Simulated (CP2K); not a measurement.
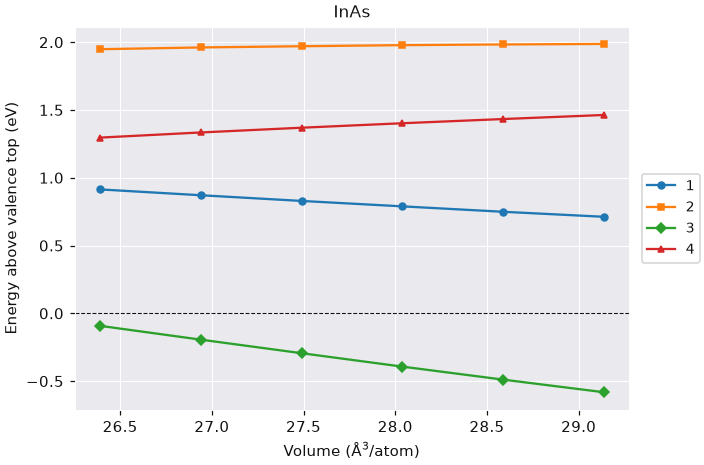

Lowest conduction level at each named k point, counted from the valence-band top at Γ. A negative value at Γ means that the s-like level, then filled, lies under the p-like triplet: the bands are inverted and there is no gap. The curves are numbered.

System: zincblende InAs, space group F-43m, 2 atoms in the primitive cell. The cell is scaled uniformly. Method: PBEsol, POTENTIAL_UZH In GTH-PBE-q13, As GTH-PBE-q5; TZVP-MOLOPT-PBE-GTH basis, no spin polarisation, no spin-orbit coupling, 8×8×8 k mesh, Fermi-Dirac smearing of 0.05 eV (CP2K 2026.2).

Question: Which curve belongs to which k point: K, L, X and Γ?

Answer: 1 is L; 2 is K; 3 is Γ; 4 is X. Γ falls by 0.49 eV, L falls by 0.20 eV, X rises by 0.16 eV and K rises by 0.04 eV.

Question: Which of these conduction levels is lowest, and does that change?

Answer: The lowest is the one at Γ, over the whole range.

The potentials were made for another functional. The basis of atomic orbitals isn't converged, which shifts gaps and empty levels. Spin-orbit coupling is left out, which matters for In and As. Measured InAs has a positive gap at its own volume; this functional understates it.

Timing: 6 timed runs behind this (PBEsol single point; inputs of 2 atoms) needed 23 to 57 s of wall time each (median 26 s), on 1 to 2 threads of Arm Neoverse V1 or Arm Neoverse V2. Launch command of the longest: `OMP_NUM_THREADS=1 cp2k.psmp -i inas_scf.inp -o inas_scf.out`. The hosts were shared, so the times are rough.
